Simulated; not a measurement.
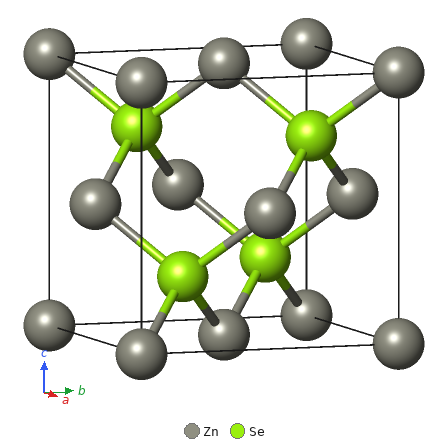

System: ZnSe, space group F-43m (No. 216). The picture shows the cell.

The given structure:
```
CELL_PARAMETERS angstrom
5.66760 0.00000 0.00000
0.00000 -5.66760 0.00000
0.00000 0.00000 -5.66760
ATOMIC_POSITIONS crystal
Zn 0.00000 0.50000 0.50000
Zn 0.50000 0.00000 0.50000
Zn 0.50000 0.50000 0.00000
Zn 0.00000 0.00000 0.00000
Se 0.75000 0.75000 0.75000
Se 0.25000 0.25000 0.75000
Se 0.25000 0.75000 0.25000
Se 0.75000 0.25000 0.25000
```

Calculation: one atom of a crystal moved along a line, all else fixed, by plane-wave density functional theory with PAW datasets, free energies less that of the undisturbed cell, pressure positive in compression; scalar-relativistic. Level: PBE, no spin polarisation.

wave cutoff 420 eV; k mesh 6×6×6; occupations Gaussian; smearing width 0.05 eV; k shift (0, 0, 0) (mesh steps); start as given; moved atom 1; direction (−0.7071, 0.7071, 0) (Cartesian unit vector).

The points at displacement −0.48, −0.24, 0.12, 0.36 and 0.6 follow from computed ones by symmetry.

What does the calculation give for the energy change, force along the direction (sum over moved atoms) and pressure against displacement? The displacement runs from −0.6 Å to 0.6 Å.

The energy rises on both sides of the starting structure, which is therefore the lowest of these points. The energy change is 1.40 eV/cell at displacement −0.60 Å and 1.40 eV/cell at 0.60 Å; the lowest computed point is at displacement 0.00 Å (0.00 eV/cell), in a single well. The force along the direction (sum over moved atoms) falls from 5.6 eV/Å at displacement −0.60 Å to −5.6 eV/Å at 0.60 Å, and changes sign near 0.00 Å. The pressure goes from 5.073 GPa at displacement −0.60 Å to 5.073 GPa at 0.60 Å, not monotonically, with a low of 2.103 GPa at 0.00 Å.

```csv
displacement (Å),energy change (eV/cell),force along the direction (sum over moved atoms) (eV/Å),pressure (GPa)
-0.60,1.40,5.6,5.073
-0.48,0.83,3.9,3.927
-0.36,0.44,2.6,3.094
-0.24,0.19,1.6,2.532
-0.12,0.05,0.8,2.209
0.00,0.00,0.0,2.103
0.12,0.05,-0.8,2.209
0.18,0.10,-1.2,2.342
0.24,0.19,-1.6,2.532
0.30,0.30,-2.1,2.781
0.36,0.44,-2.6,3.094
0.42,0.62,-3.3,3.474
0.48,0.83,-3.9,3.927
0.54,1.09,-4.7,4.458
0.60,1.40,-5.6,5.073
```

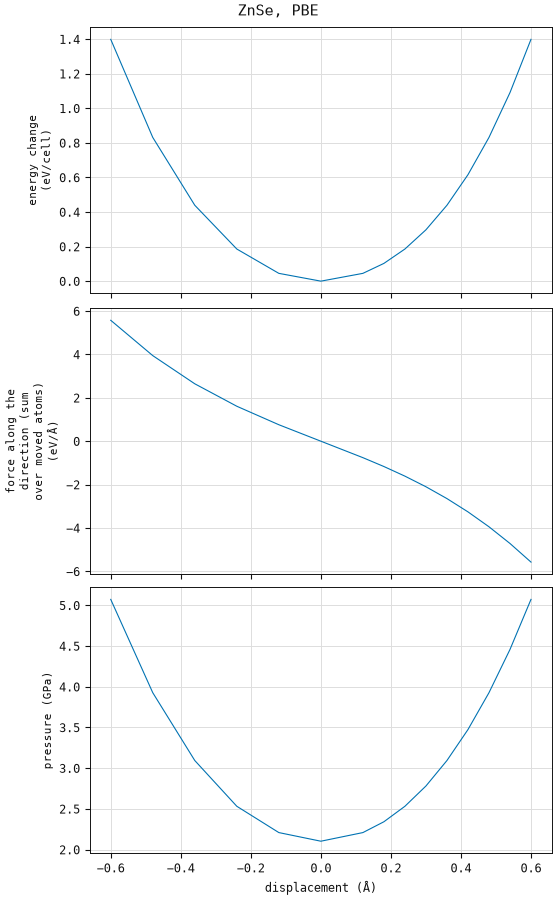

Limits of the calculation: reference crystal is not relaxed.

Time and hardware: 10 of the runs behind this (PBE single point; inputs of 8 atoms) took 17 to 45 s of wall time each (median 38 s), on 2 threads of Intel Xeon Platinum 8375C (Ice Lake). Launch command: `dft run input.yaml --threads 2 --pin off --max-ram 5120MiB --backend cpu --events-out ev --progress --plain --runs-dir out`. The hosts were shared with other jobs. The program was a development build.
